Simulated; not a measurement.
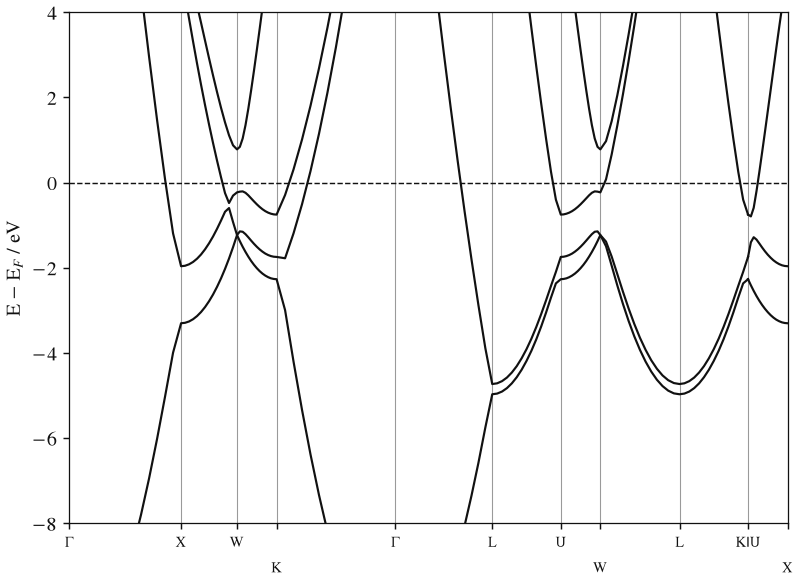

Band structure. Energies are counted from the Fermi level.

Which Bravais lattice do the labels of the path belong to?

A face-centred cubic lattice: the path Γ–X–W–K–Γ–L–U–W–L–K|U–X runs through the special points of its Brillouin zone.

Input of the run:

```yaml
crystal:
  lattice:
    - [0.0, 2.024805, 2.024805]
    - [2.024805, 0.0, 2.024805]
    - [2.024805, 2.024805, 0.0]
  atoms:
    - { symbol: Al, position: [0.0, 0.0, 0.0] }
hamiltonian:
  xc: rpbe
  pseudopotentials: { kind: paw }
kpoints:
  mp_grid: { grid: [6, 6, 6] }
  band_path:
    path:
      - [[0.0, 0.0, 0.0], [0.5, 0.0, 0.5], [0.5, 0.25, 0.75], [0.375, 0.375, 0.75], [0.0, 0.0, 0.0], [0.5, 0.5, 0.5], [0.625, 0.25, 0.625], [0.5, 0.25, 0.75], [0.5, 0.5, 0.5], [0.375, 0.375, 0.75]]
      - [[0.625, 0.25, 0.625], [0.5, 0.0, 0.5]]
    npoints: 14
scf:
  occupations: { method: fermi_dirac, width: 0.05 }
  n_extra_bands: 6
output:
  forces: true
  stress: true
  eigenvalues: true
  fatbands: false
  write_density: true
  write_potential: true
  elf: true
  volumetric_format: npy
```

System: fcc Al, space group Fm-3m (No. 225), 1 atom in the primitive cell.

Level of theory: RPBE, built-in PAW, no spin polarisation, no spin-orbit coupling, 6×6×6 k mesh, 420 eV cutoff, Fermi-Dirac smearing of 0.05 eV.

Metal, semiconductor or insulator?

A metal: 2 bands cross the Fermi level along this path.

On which lines of the path do bands cross the Fermi level?

Bands cross the Fermi level on Γ–X, X–W, K–Γ, Γ–L, L–U, W–L, L–K and U–X, and not on W–K and U–W.

The k mesh is coarse (spacing up to 0.45 Å⁻¹), so the values aren't converged. The PAW data sets were made with another functional.

The RPBE band structure behind this took 0.59 s (wall time) on 2 threads of Arm Neoverse V1, with a peak memory of 0.24 GiB. Command: `dft run input.yaml --threads 2 --pin off --max-ram 5632MiB --backend cpu --events-out ev --progress --plain --runs-dir out`. The host was shared, so the time is rough. The program was a development build.
